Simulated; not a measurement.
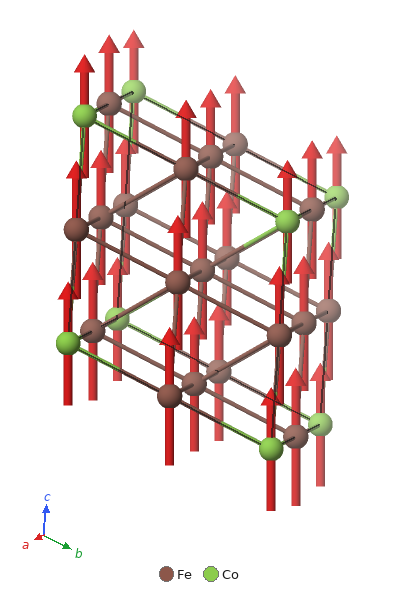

Shown here is a ball-and-stick view of the crystal, taken slightly off an axis. The edges of the simulation cell are marked. Arrows are the site magnetic moments above 0.25 μB; longer means larger, and red and blue are up and down (without spin-orbit coupling the axis itself is arbitrary).

This is the state reached for Fe7Co. Results below were computed with an electronic-structure code, DFT PBEsol, scalar-relativistic, plane waves, PAW; the settings were an energy cutoff of 420 eV, k-point mesh 10×10×10, Gaussian smearing of 0.1 eV, collinear spins.

What do the arrows say about the order?

Ferromagnetic (within this cell). Site moments: 7 Fe +2.3 to +2.5 μB and 1 Co +1.8 μB. The net spin moment of the whole cell is 18.4 μB, including what lies between the atoms and on sites without an arrow.

It goes back to a structure listed in the Materials Project. The cell was then strained or its atoms displaced on purpose. It was run through an electronic-structure code as a DFT input.

At this level of theory the run's own cell isn't at rest (stretched, at -10 GPa), so its distances can differ from those at equilibrium, the more so the softer the solid, and its magnetic state may change on relaxation.

Cost: the PBEsol single point behind this (8 atoms in its input) took 63 s (wall time) on 2 threads of Arm Neoverse V1, with a peak memory of 0.87 GiB. Command: `dft run input.yaml --threads 2 --pin off --max-ram 5120MiB --backend cpu --events-out ev --progress --plain --runs-dir out`. The host was shared with other jobs. The program was a development build.
